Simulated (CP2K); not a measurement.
# Si (P-1) in CP2K: convergence with cutoff ry

Aim: find how far cutoff ry must go before the results for Si settle, at PBE. This setting moves, with any that are tied to it; all else stays.

Everything below comes from runs of CP2K 2026.2. Logs are shortened: lines on timing, memory, paths and dates and some standing lists are left out, and cuts for length are marked.

## 1. The cell of the first run

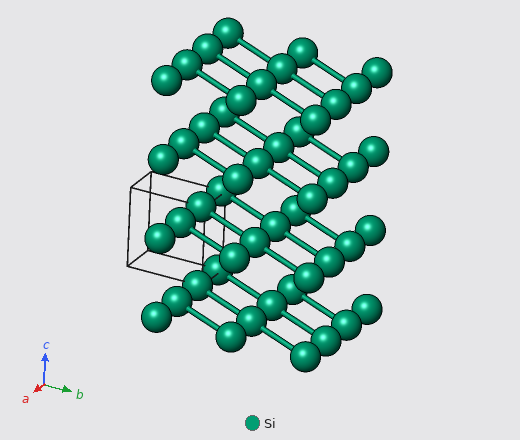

The structure, seen slightly off an axis (silicon teal).

This isn't the form of Si at room conditions, which is diamond.

The cell isn't the ideal one: cell strained at random at fixed volume.

## 2. With cutoff ry 90 Ry

Contents of si_converge.inp:

```
&GLOBAL
  PROJECT si_converge
  RUN_TYPE ENERGY_FORCE
  PRINT_LEVEL LOW
&END GLOBAL
&FORCE_EVAL
  METHOD QS
  STRESS_TENSOR ANALYTICAL
  &DFT
    BASIS_SET_FILE_NAME BASIS_MOLOPT
    POTENTIAL_FILE_NAME GTH_POTENTIALS
    &MGRID
      CUTOFF 90
      REL_CUTOFF 60
      NGRIDS 4
    &END MGRID
    &QS
      METHOD GPW
      EPS_DEFAULT 1.0E-9
    &END QS
    &KPOINTS
      SCHEME MONKHORST-PACK 10 10 9
      GAMMA_CENTERED T
      SYMMETRY T
      SYMMETRY_BACKEND SPGLIB
    &END KPOINTS
    &SCF
      SCF_GUESS ATOMIC
      EPS_SCF 1.0E-6
      MAX_SCF 100
      ADDED_MOS 8
      CHOLESKY OFF
      EPS_EIGVAL 1.0E-7
      &DIAGONALIZATION ON
        ALGORITHM STANDARD
      &END DIAGONALIZATION
      &MIXING ON
        METHOD BROYDEN_MIXING
        ALPHA 0.4
        BETA 1.5
        NBUFFER 8
      &END MIXING
      &SMEAR ON
        METHOD FERMI_DIRAC
        ELECTRONIC_TEMPERATURE [K] 116.045
      &END SMEAR
    &END SCF
    &XC
      &XC_FUNCTIONAL
        &GGA_X_PBE
        &END GGA_X_PBE
        &GGA_C_PBE
        &END GGA_C_PBE
      &END XC_FUNCTIONAL
    &END XC
    &PRINT
      &KPOINTS ON
      &END KPOINTS
      &MULLIKEN ON
      &END MULLIKEN
      &MO ON
        ENERGIES T
        OCCUPATION_NUMBERS T
        &EACH
          QS_SCF 0
        &END EACH
        ADD_LAST NUMERIC
      &END MO
    &END PRINT
  &END DFT
  &SUBSYS
    &CELL
      ABC 2.6249271985 2.7811944065 2.5780473581
      ALPHA_BETA_GAMMA 102.2285156175 99.6627307676 125.6339764132
      PERIODIC XYZ
    &END CELL
    &COORD
      SCALED
      Si  -0.0148720000 -0.0602560000 -0.0129640000
    &END COORD
    &KIND Si
      BASIS_SET DZVP-MOLOPT-SR-GTH-q4
      POTENTIAL GTH-PBE-q4
    &END KIND
    &PRINT
      &ATOMIC_COORDINATES ON
      &END ATOMIC_COORDINATES
      &CELL ON
      &END CELL
    &END PRINT
  &END SUBSYS
  &PRINT
    &FORCES ON
    &END FORCES
    &STRESS_TENSOR ON
    &END STRESS_TENSOR
  &END PRINT
&END FORCE_EVAL
```

Potentials or basis: GTH_POTENTIALS Si GTH-PBE-q4; DZVP-MOLOPT-SR-GTH basis.

Command:

```bash
OMP_NUM_THREADS=1 cp2k.psmp -i si_converge.inp -o si_converge.out
```

Wall time 15 s (1 thread of Arm Neoverse V2, shared host); peak memory 0.16 GiB.

What came out:

- Free energy: -106.5659 eV
- Pressure: 5.2 GPa
- Band gap on the k mesh: none (metal or under the smearing width)

## 3. With cutoff ry 140 Ry

Changes to si_converge.inp since step 2:

```diff
@@ -12,3 +12,3 @@
     &MGRID
-      CUTOFF 90
+      CUTOFF 140
       REL_CUTOFF 60
```

Potentials or basis: GTH_POTENTIALS Si GTH-PBE-q4; DZVP-MOLOPT-SR-GTH basis.

Command:

```bash
OMP_NUM_THREADS=1 cp2k.psmp -i si_converge.inp -o si_converge.out
```

Run time: 15 s. Hardware: 1 thread of Arm Neoverse V2, shared host; peak memory 0.17 GiB.

What came out:

| Property | Result |
| --- | --- |
| Free energy | -106.5659 eV |
| Pressure | 5.2 GPa |
| Band gap on the k mesh | none (metal or under the smearing width) |

## 4. With cutoff ry 190 Ry

Changes to si_converge.inp since step 3:

```diff
@@ -12,3 +12,3 @@
     &MGRID
-      CUTOFF 140
+      CUTOFF 190
       REL_CUTOFF 60
```

Command:

```bash
OMP_NUM_THREADS=1 cp2k.psmp -i si_converge.inp -o si_converge.out
```

Run time: 15 s. Hardware: 1 thread of Arm Neoverse V2, shared host; peak memory 0.17 GiB.

What came out:

* Free energy: -106.5659 eV
* Pressure: 5.2 GPa
* Band gap on the k mesh: none (metal or under the smearing width)

## 5. With cutoff ry 250 Ry

Changes to si_converge.inp since step 4:

```diff
@@ -12,3 +12,3 @@
     &MGRID
-      CUTOFF 190
+      CUTOFF 250
       REL_CUTOFF 60
```

Command:

```bash
OMP_NUM_THREADS=1 cp2k.psmp -i si_converge.inp -o si_converge.out
```

Wall time 15 s (1 thread of Arm Neoverse V2, shared host); peak memory 0.17 GiB.

Results:

```
Free energy            : -106.5659 eV
Pressure               : 5.2 GPa
Band gap on the k mesh : none (metal or under the smearing width)
```

## 6. With cutoff ry 320 Ry

Changes to si_converge.inp since step 5:

```diff
@@ -12,3 +12,3 @@
     &MGRID
-      CUTOFF 250
+      CUTOFF 320
       REL_CUTOFF 60
```

Potentials or basis: GTH_POTENTIALS Si GTH-PBE-q4; DZVP-MOLOPT-SR-GTH basis.

Command:

```bash
OMP_NUM_THREADS=1 cp2k.psmp -i si_converge.inp -o si_converge.out
```

Run time: 15 s. Hardware: 1 thread of Arm Neoverse V2, shared host; peak memory 0.17 GiB.

Results:

```
Free energy            : -106.5659 eV
Pressure               : 5.2 GPa
Band gap on the k mesh : none (metal or under the smearing width)
```

## 7. With cutoff ry 380 Ry

Changes to si_converge.inp since step 6:

```diff
@@ -12,3 +12,3 @@
     &MGRID
-      CUTOFF 320
+      CUTOFF 380
       REL_CUTOFF 60
```

Command:

```bash
OMP_NUM_THREADS=1 cp2k.psmp -i si_converge.inp -o si_converge.out
```

It took 14 s on 1 thread of Arm Neoverse V2, shared host; peak memory 0.18 GiB.

What came out:

```yaml
Free_energy: -106.5659 eV
Pressure: 5.2 GPa
Band_gap_on_the_k_mesh: none (metal or under the smearing width)
```

## 8. With cutoff ry 450 Ry

Changes to si_converge.inp since step 7:

```diff
@@ -12,3 +12,3 @@
     &MGRID
-      CUTOFF 380
+      CUTOFF 450
       REL_CUTOFF 60
```

Command:

```bash
OMP_NUM_THREADS=1 cp2k.psmp -i si_converge.inp -o si_converge.out
```

Run time: 15 s. Hardware: 1 thread of Arm Neoverse V2, shared host; peak memory 0.19 GiB.

Results (log left out):

```
Free energy            : -106.5659 eV
Pressure               : 5.2 GPa
Band gap on the k mesh : none (metal or under the smearing width)
```

## 9. With cutoff ry 560 Ry

Changes to si_converge.inp since step 8:

```diff
@@ -12,3 +12,3 @@
     &MGRID
-      CUTOFF 450
+      CUTOFF 560
       REL_CUTOFF 60
```

Potentials or basis: GTH_POTENTIALS Si GTH-PBE-q4; DZVP-MOLOPT-SR-GTH basis.

Command:

```bash
OMP_NUM_THREADS=1 cp2k.psmp -i si_converge.inp -o si_converge.out
```

It took 15 s on 1 thread of Arm Neoverse V2, shared host; peak memory 0.2 GiB.

The run converged. Its results:

```yaml
Free_energy: -106.5659 eV
Pressure: 5.2 GPa
Band_gap_on_the_k_mesh: none (metal or under the smearing width)
```

## 10. With cutoff ry 720 Ry

Changes to si_converge.inp since step 9:

```diff
@@ -12,3 +12,3 @@
     &MGRID
-      CUTOFF 560
+      CUTOFF 720
       REL_CUTOFF 60
```

Potentials or basis: GTH_POTENTIALS Si GTH-PBE-q4; DZVP-MOLOPT-SR-GTH basis.

Command:

```bash
OMP_NUM_THREADS=1 cp2k.psmp -i si_converge.inp -o si_converge.out
```

si_converge.out:

```text

 CP2K| version string:                                       CP2K version 2026.2
 CP2K| Input file name                                           si_converge.inp

 GLOBAL| Force Environment number                                              1
 GLOBAL| Basis set file name                                        BASIS_MOLOPT
 GLOBAL| Potential file name                                      GTH_POTENTIALS
 GLOBAL| MM Potential file name                                     MM_POTENTIAL
 GLOBAL| Coordinate file name                                      __STD_INPUT__
 GLOBAL| Method name                                                        CP2K
 GLOBAL| Project name                                                si_converge
 GLOBAL| Run type                                                   ENERGY_FORCE
 GLOBAL| FFT library                                                       FFTW3
[... 8 lines left out ...]
 GLOBAL| CPU model name                                                  UNKNOWN

 CELL| Volume [angstrom^3]:                                            13.908460
 CELL| Vector a [angstrom]:       2.625     0.000     0.000   |a| =     2.624927
 CELL| Vector b [angstrom]:      -1.620     2.260     0.000   |b| =     2.781194
 CELL| Vector c [angstrom]:      -0.433    -0.982     2.344   |c| =     2.578047
 CELL| Angle (b,c), alpha [degree]:                                   102.228516
 CELL| Angle (a,c), beta  [degree]:                                    99.662731
 CELL| Angle (a,b), gamma [degree]:                                   125.633976
 CELL| Numerically orthorhombic:                                              NO
 CELL| Periodicity                                                           XYZ

 CELL_REF| Volume [angstrom^3]:                                        13.908460
 CELL_REF| Vector a [angstrom     2.625     0.000     0.000   |a| =     2.624927
 CELL_REF| Vector b [angstrom    -1.620     2.260     0.000   |b| =     2.781194
 CELL_REF| Vector c [angstrom    -0.433    -0.982     2.344   |c| =     2.578047
 CELL_REF| Angle (b,c), alpha [degree]:                               102.228516
 CELL_REF| Angle (a,c), beta  [degree]:                                99.662731
 CELL_REF| Angle (a,b), gamma [degree]:                               125.633976
 CELL_REF| Numerically orthorhombic:                                          NO
 CELL_REF| Periodicity                                                       XYZ
[... 9 lines left out ...]
 TOTAL NUMBERS AND MAXIMUM NUMBERS

  Total number of            - Atomic kinds:                                   1
                             - Atoms:                                          1
                             - Shell sets:                                     1
                             - Shells:                                         5
                             - Primitive Cartesian functions:                  4
                             - Cartesian basis functions:                     14
                             - Spherical basis functions:                     13

  Maximum angular momentum of- Orbital basis functions:                        2
                             - Local part of the GTH pseudopotential:          0
                             - Non-local part of the GTH pseudopotential:      2
[... 104 lines left out ...]
     6 Broy./Diag. 0.40E+00    1.5     0.00008628        -3.9163004574  2.89E-04
     7 Broy./Diag. 0.40E+00    1.5     0.00002394        -3.9162259734  7.45E-05
     8 Broy./Diag. 0.40E+00    1.5     0.00000271        -3.9162232236  2.75E-06
     9 Broy./Diag. 0.40E+00    1.5     0.00000024        -3.9162250536 -1.83E-06

  *** SCF run converged in     9 steps ***

  Electronic density on regular grids:         -3.9999999999        0.0000000001
  Core density on regular grids:                3.9999999931       -0.0000000069
  Total charge density on r-space grids:       -0.0000000068
  Total charge density g-space grids:          -0.0000000068

  Overlap energy of the core charge distribution:               0.00000000000022
  Self energy of the core charge distribution:                -10.25799242814102
  Core Hamiltonian energy:                                      2.23316449839058
  Hartree energy:                                               5.35339849487114
  Exchange-correlation energy:                                 -1.24479046794779
  Electronic entropic energy:                                  -0.00000515082625
  Fermi energy:                                                 0.36235259574946

  Total energy:                                                -3.91622505363390
  Total energy (extrapolated to T->0):                         -3.91622247822077

 MO| EIGENVALUES AND OCCUPATION NUMBERS FOR K POINT 1
 MO|
 MO|  Index      Eigenvalue [a.u.]        Eigenvalue [eV]             Occupation
 MO|      1               0.164575               4.478301               2.000000
 MO|      2               0.225120               6.125819               2.000000
 MO|      3               0.397962              10.829091               0.000000
 MO|      4               0.436849              11.887265               0.000000
 MO|      5               0.557436              15.168606               0.000000
 MO|      6               0.985347              26.812655               0.000000
 MO|      7               1.062505              28.912242               0.000000
 MO|      8               1.219119              33.173916               0.000000
 MO|      9               1.401259              38.130185               0.000000
 MO|     10               1.888389              51.385681               0.000000
 MO| Sum:                                                               4.000000
 MO| E(Fermi):            0.362353 a.u.          9.860116 eV
 MO| Band gap:            0.172842 a.u.          4.703272 eV
[... 207 lines left out ...]
 MO|  Index      Eigenvalue [a.u.]        Eigenvalue [eV]             Occupation
 MO|      1               0.097159               2.643836               2.000000
 MO|      2               0.179206               4.876441               2.000000
 MO|      3               0.329223               8.958607               2.000000
 MO|      4               0.678430              18.461017               0.000000
 MO|      5               0.808873              22.010562               0.000000
 MO|      6               0.942870              25.656807               0.000000
 MO|      7               1.102881              30.010920               0.000000
 MO|      8               1.209993              32.925580               0.000000
 MO|      9               1.305768              35.531765               0.000000
 MO|     10               1.641195              44.659182               0.000000
 MO| Sum:                                                               6.000000
 MO| E(Fermi):            0.362353 a.u.          9.860116 eV
 MO| Band gap:            0.150017 a.u.          4.082165 eV

 [... the levels of further k-points ...]

 !-----------------------------------------------------------------------------!
                     Mulliken Population Analysis

 #  Atom  Element  Kind  Atomic population                           Net charge
       1     Si       1          4.000000                              0.000000
 # Total charge                              4.000000                  0.000000

 !-----------------------------------------------------------------------------!

 ENERGY| Total FORCE_EVAL ( QS ) energy [hartree]             -3.916225922786604

 FORCES| Atomic forces [hartree/bohr]
 FORCES|   Atom     x               y               z               |f|
 FORCES|      1 -2.15982835E-10  3.24010148E-11 -4.46147940E-10   4.96735740E-10
 FORCES| Sum    -2.15982835E-10  3.24010148E-11 -4.46147940E-10
 FORCES| Total atomic force                                       4.96735740E-10

 STRESS| Analytical stress tensor [bar]
 STRESS|                        x                   y                   z
 STRESS|      x        3.51437965855E+04   3.34820650665E+04   2.04760429304E+04
 STRESS|      y        3.34820650665E+04   3.82969166433E+04   1.97081882008E+04
 STRESS|      z        2.04760429304E+04   1.97081882008E+04   8.30624381123E+04
 STRESS| 1/3 Trace                                             5.21677171137E+04
 STRESS| Determinant                                           1.59927262631E+13

 STRESS| Eigenvectors and eigenvalues of the analytical stress tensor [bar]
 STRESS|                        1                   2                   3
 STRESS| Eigenvalues   3.17957583106E+03   4.75550945672E+04   1.05768480943E+05
 STRESS|      x           0.728624750495      0.526890821016      0.437598029813
 STRESS|      y          -0.684680594467      0.576973826429      0.445324249481
 STRESS|      z          -0.017845350271     -0.624089149358      0.781149330876
```

Run time: 15 s. Hardware: 1 thread of Arm Neoverse V2, shared host; peak memory 0.21 GiB.

What came out:

| Item | Value |
| --- | --- |
| Free energy | -106.5659 eV |
| Pressure | 5.2 GPa |
| Band gap on the k mesh | none (metal or under the smearing width) |

## 11. Result

```csv
cutoff ry,"energy less the tightest run, at zero smearing (meV/atom)",SCF cycles,CPU time (s),peak memory (GiB)
90 Ry,0.00,9,15,0.16
140 Ry,0.00,9,15,0.17
190 Ry,0.00,9,15,0.17
250 Ry,0.00,9,15,0.17
320 Ry,0.00,9,15,0.17
380 Ry,0.00,9,14,0.18
450 Ry,0.00,9,15,0.19
560 Ry,0.00,9,15,0.2
720 Ry,0.00,9,15,0.21
```

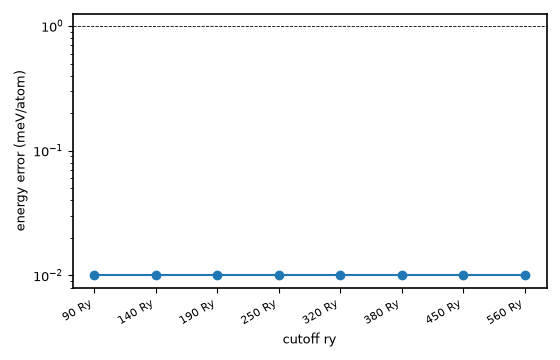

Size of the energy error against the tightest run, which is left out; errors under 0.01 meV/atom are drawn at 0.01, and the dashed line marks 1 meV/atom.

Against the tightest run, the energy stays within 1 meV/atom from 90 Ry on. The tightest run that finished is the yardstick and may itself not be fully converged.

Caveats: the basis of atomic orbitals isn't converged, which shifts pressures, moduli and gaps.
